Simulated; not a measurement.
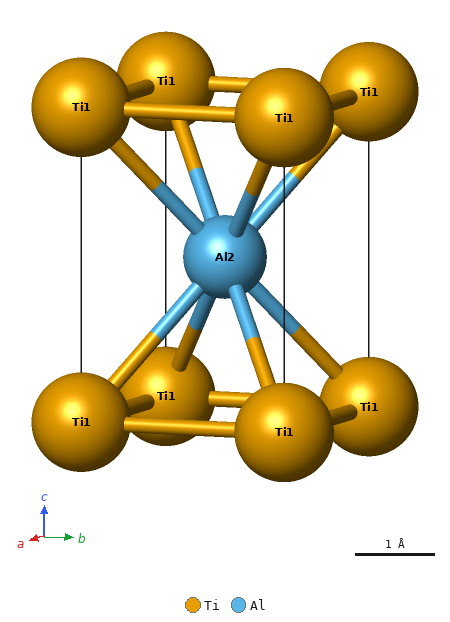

The structure as given in the input (ball-and-stick view of the cell of the calculation, seen slightly off an axis; atoms are numbered from 1 in the order of the input). An atom can appear more than once, as a periodic image. Near neighbours in the periodic cell (some may lie outside the picture): Ti has 8 Al at 2.85 Å and 4 Ti at 2.80 to 2.87 Å; Al has 4 Al at 2.80 to 2.87 Å and 8 Ti at 2.85 Å.

Run report: TiAl, single-point calculation

- system: TiAl (Pmmm, 2 atoms in the cell)
- method: DFT r2SCAN, scalar-relativistic, plane waves, PAW, no spin polarisation

The structure derives from an entry of the Crystallography Open Database. It belongs to a series of runs on one base structure; here: strain +0.0125 x Voigt [1, -1, 0, 0, 0, 0], atoms carried along. Figures and captions count atoms from 1; the log counts them from 0 in places.

Input file:
```yaml
crystal:
  lattice:
    - [2.87276625, 0.0, 0.0]
    - [0.0, 2.80183375, 0.0]
    - [0.0, 0.0, 4.0591]
  atoms:
    - { symbol: Ti, position: [0.0, 0.0, 0.0] }
    - { symbol: Al, position: [0.5, 0.5, 0.5] }
basis:
  ecutwfc: 500
kpoints:
  mp_grid: { grid: [16, 16, 12] }
hamiltonian:
  xc: r2scan
scf:
  occupations: { method: gaussian, width: 0.15 }
output:
  forces: true
  stress: true
  eigenvalues: true
  write_density: true
  write_potential: true
  elf: true
  volumetric_format: npy
```

Run on 1 thread of Intel Xeon @ 2.50GHz (Skylake/Cascade Lake), 189 GiB of memory available, shared host.

Run as:
```bash
dft run input.yaml --threads 1 --pin off --max-ram 2560MiB --backend cpu --events-out ev --progress --plain --runs-dir out
```

The program's output:
```
Engine: dft, x86_64-unknown-linux-gnu
Pseudopotentials: kind: paw
Pseudopotential: Ti, paw, valence charge 12, recommended cutoff 500 eV (meta_gga), Ti.paw
Pseudopotential: Al, paw, valence charge 3, recommended cutoff 500 eV (meta_gga), Al.paw
Functional definition: r2SCAN
  parameter k0 = 0.174
  parameter k1 = 0.065
  parameter a1 = 4.9479
  exchange = r2scan_x(k0 = k0, k1 = k1, a1 = a1)
  correlation = r2scan_c
Crystal: 2 atoms, lattice volume = 32.672 Å³
Basis set: ecut = 500 eV, 823 PW (Γ), exchange–correlation on 96×96×120 points (64 copies of the dense FFT grid, shifted against one another)
Bands: 12, of which v1, the nominal top of the filled ones, is band 8 counted from 1 (7 counted from 0)
Symmetry: 8 space group operations
Space group: Pmmm (ITA 47), of the structure as read, at distance tolerance 3.2e-5 Å
k-points: 567 of 3072
Non-local potential: Ti, projectors of the file, l = 0: 3, l = 1: 2, l = 2: 3, l = 3: 1
Non-local potential: Al, projectors of the file, l = 0: 2, l = 1: 2, l = 2: 1
PAW form: soft (Blöchl's): semilocal exchange-correlation on the pseudo side does not see the compensation charge
PAW frozen core: Ti, regenerated for the run's functional (the file was generated under x = pbe(κ = 0.804, μ = 0.2195149727645171), c = pbe(β = 0.06672455060314922))
PAW frozen core: Al, regenerated for the run's functional (the file was generated under x = pbe(κ = 0.804, μ = 0.2195149727645171), c = pbe(β = 0.06672455060314922))
PAW one-centre angular grid: Ti, 590 points (default); XC on 160 Gauss nodes
PAW one-centre angular grid: Al, 302 points (default); XC on 160 Gauss nodes
Initial density: superposition of atomic densities (neutral atoms: chi_scale 0, normalization atom), corrected by the library's trained network
Initial wavefunctions: pseudopotential atomic-orbital guess
Functional: x = r2scan, c = r2scan; τ floored in thin density (d = 2e-4 eV/Å³)
SCF iter   1: F=—  HF=-3045.657450 eV  |F-HF|=—  |Δ(HF+E_count)|=         —  Δρ=1.18e-2  dr2=4.04e-2  dr2_τ=1.80e-2  ethr=1.77e-3  ⟨swp⟩=4.9  Hψ=34211  notcnv=0
preconditioner: auto → none  [metal: Δε(μ)=0.010 eV  Ē_g=5.725 eV  σ=0.150 eV  W_gap=0.04  n_scr=6 (ndim 8)  ℏωp=17.2 eV  f_vac=0.000  D(μ)=1.59/eV (n_scr^D=14)  sad-step TF]
SCF iter   2: F=—  HF=-3045.685750 eV  |F-HF|=—  |Δ(HF+E_count)|=   2.83e-2  Δρ=3.95e-3  dr2=3.47e-3  dr2_τ=6.42e-4  ethr=2.69e-4  ⟨swp⟩=2.7  Hψ=17328  notcnv=0  defer=62
SCF iter   3: F=—  HF=-3045.686115 eV  |F-HF|=—  |Δ(HF+E_count)|=   3.66e-4  Δρ=1.87e-3  dr2=8.22e-4  dr2_τ=4.42e-5  ethr=2.31e-5  ⟨swp⟩=2.3  Hψ=8641  notcnv=0  defer=62
SCF iter   4: F=—  HF=-3045.686424 eV  |F-HF|=—  |Δ(HF+E_count)|=   3.09e-4  Δρ=8.19e-4  dr2=2.26e-4  dr2_τ=1.81e-5  ethr=5.48e-6  ⟨swp⟩=2.8  Hψ=10401  notcnv=0  defer=62
SCF iter   5: F=—  HF=-3045.686432 eV  |F-HF|=—  |Δ(HF+E_count)|=   7.09e-6  Δρ=1.67e-4  dr2=3.67e-6  dr2_τ=3.64e-7  ethr=1.51e-6  ⟨swp⟩=2.2  Hψ=8175  notcnv=0  defer=62
SCF iter   6: F=—  HF=-3045.686433 eV  |F-HF|=—  |Δ(HF+E_count)|=   1.42e-6  Δρ=1.68e-5  dr2=5.13e-8  dr2_τ=2.46e-9  ethr=6.67e-10  ⟨swp⟩=5.9  Hψ=37106  notcnv=0
SCF iter   7: F=-3045.686433 eV  HF=-3045.686433 eV  |F-HF|=1.14e-9  |Δ(HF+E_count)|=   1.25e-8  Δρ=4.12e-6  dr2=3.34e-9  dr2_τ=2.02e-10  ethr=3.42e-10  ⟨swp⟩=4.7  Hψ=33353  notcnv=0
SCF 1 converged in 7 iterations: F = -3045.686433 eV  dr2 = 3.34e-9
  greatest PAW one-centre occupation: 1.001 electrons in one spin orbital (limit 2), on the Ti atom at site 0 (counted from 0), in its partial waves of l = 1
SCF converged after 7 iterations
Free energy (F): -3045.686433 eV
Harris-Foulkes:  -3045.686433 eV  (|F-HF|=1.14e-9)
Internal energy: -3045.668406 eV  (E = F + TS)
E sigma→0 (E₀):  -3045.677419 eV
Entropy (-TS):   -0.018027 eV (-9.014 meV/atom)
Fermi energy:    10.893713 eV
--- Per-component energies (eV) ---
  E_band       = -180.248398
  E_kinetic    = 296.452604
  E_local      = -1075.109437  (includes V_loc(G=0)·N_el)
  E_nonlocal   = 17.783345
  E_hartree    = 459.491987
  E_xc         = -130.045871
  E_vxc        = -164.433952  (∫ρ·V_xc dr)
  E_paw        = -1530.424025  (= ΣΔE_a)
  E_vpaw       = -184.247109  (= ΣTr[D̂ρ^β])
  E_aug_tail   = 0.000090  (compensation charges beyond the density's cutoff)
  E_vtau       = 10.322558  (kinetic-family band-sum trace: ∫τ·v_τ [+ j·A + Jᵃ·Aᵃ] dr)
  E_ewald      = -1083.503535
  E_core_change = -0.313565  (= ΣΔE_core)
  E_smearing   = -0.018027  (= −TS)
  E_closure    = 0.000000  (closes the sum)
  Σ components = -3045.686433   (vs F -3045.686433, Δ=0.00e0)
--- Forces (eV/Å), atoms counted from 1 ---
  atom   1  Ti    -0.00000000     0.00000000     0.00000000
  atom   2  Al     0.00000000    -0.00000000     0.00000000
  max |Σ_I F_I| component: 3.33e-31 eV/Å
--- Stress (GPa, compression-positive) ---
       -4.027637       0.000000       0.000000
        0.000000      -0.437156       0.000000
        0.000000       0.000000      -1.464987
  P = ⅓ Tr σ = -1.9766 GPa (-19.766 kbar)
--- Band table (eV; the first three rows and the last of 567) ---
  k-point 0: bands = ["-48.1231", "-23.4732", "-23.0556", "-22.9705", "1.3323", "8.9604", "9.9363", "10.4650", "13.0943", "13.3207", "14.5093", "17.4663"]
  k-point 1: bands = ["-48.1231", "-23.4745", "-23.0556", "-22.9704", "1.3998", "8.6082", "9.9481", "10.6729", "13.0623", "13.2951", "14.5102", "17.6800"]
  k-point 2: bands = ["-48.1229", "-23.4780", "-23.0555", "-22.9703", "1.5983", "7.8680", "9.9809", "11.0205", "12.9781", "13.2271", "14.5129", "18.2625"]
  k-point 566: bands = ["-48.0078", "-23.4415", "-23.4103", "-23.3724", "8.3318", "8.4861", "8.5025", "12.9397", "13.2476", "13.5720", "15.0245", "15.1390"]
```

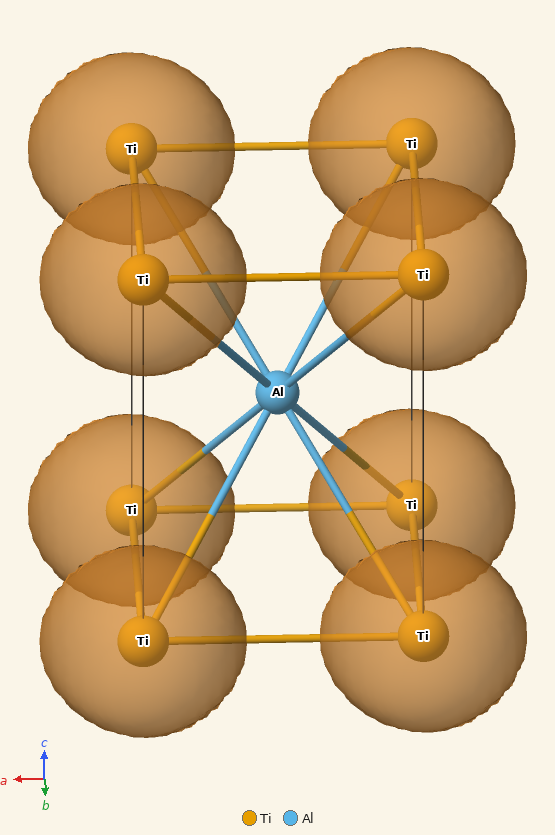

Isosurface of the valence pseudo-density at 0.4 e/Å³ (orange), seen at an oblique angle. Sticks mark near contacts. The outline is the cell set on symmetry axes. At this value the density breaks into separate islands; it holds about 60 % of the electrons treated as valence (semicore included). It is pinched off along the Ti–Ti (2.80 Å), Al–Al (2.80 Å), Ti–Al (2.85 Å) and Ti–Ti (2.87 Å) contacts. On the grid the lowest density along these lines, outside the cores, is 0.24 e/Å³ (Ti–Ti, 2.80 Å), 0.23 e/Å³ (Al–Al, 2.80 Å), 0.2 e/Å³ (Ti–Al, 2.85 Å) and 0.21 e/Å³ (Ti–Ti, 2.87 Å). The plotted fields are those of the smooth pseudo-waves, so they aren't physical inside the PAW spheres.

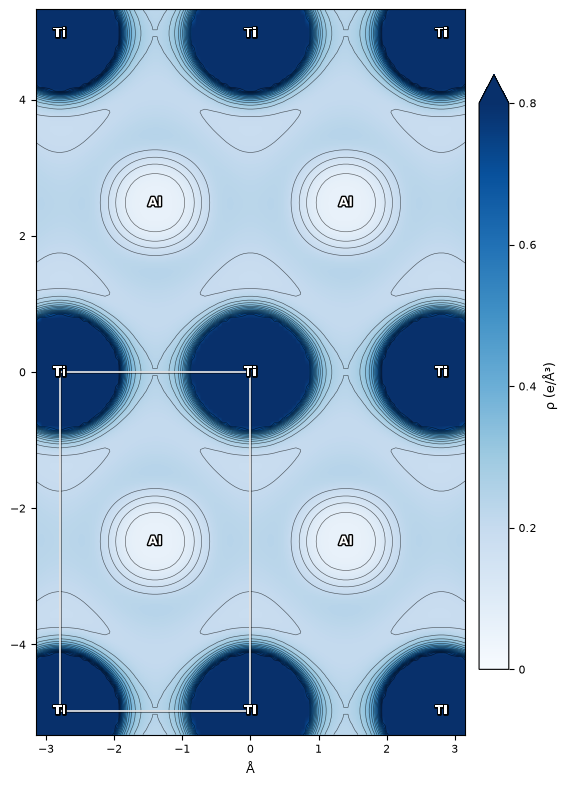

Valence pseudo-density on the (011̄) plane of the conventional cell. The section cuts through Ti and Al sites. Ti–Ti (2.80 Å): the density is about 0.24 e/Å³ at the midpoint. Al–Al (2.80 Å): ρ at the midpoint is about 0.23 e/Å³. Ti–Al (2.85 Å): the density is about 0.2 e/Å³ at the midpoint. Away from the nuclei the density in this plane falls to 0.19 e/Å³ at its lowest.

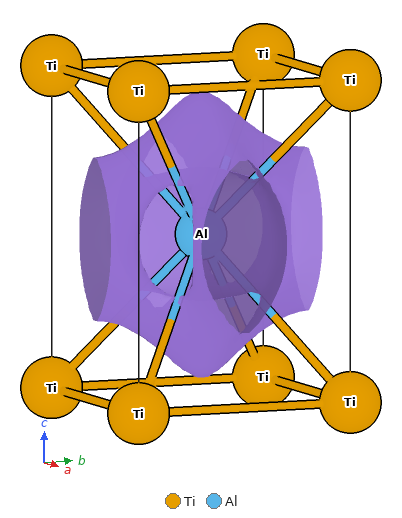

Isosurface of the electron localisation function at 0.6 (purple), seen slightly off an axis. Only the valence region is drawn (cores and ρ < 0.01 e/Å³ removed). Sticks mark near contacts. The outline is the cell set on symmetry axes. Profiles from the grid: Ti–Ti (2.80 Å): the ELF is about 0.35 at the midpoint; no shared electron pair. Al–Al (2.80 Å): the ELF peaks at about 0.70 between the atoms.

Results in brief:

| quantity | value |
| --- | --- |
| outcome | converged |
| space group (tolerance 0.01 Å) | Pmmm (47) |
| electrons treated | 15 |
| free energy | −3045.6864 eV |
| Fermi energy | 10.894 eV |
| gap on the k-point mesh | none (metallic) |
| pressure | −1.98 GPa |
| largest force (length of the vector) | under 0.001 eV/Å |
| wall time | 74 s |
| peak memory | 0.62 GiB |
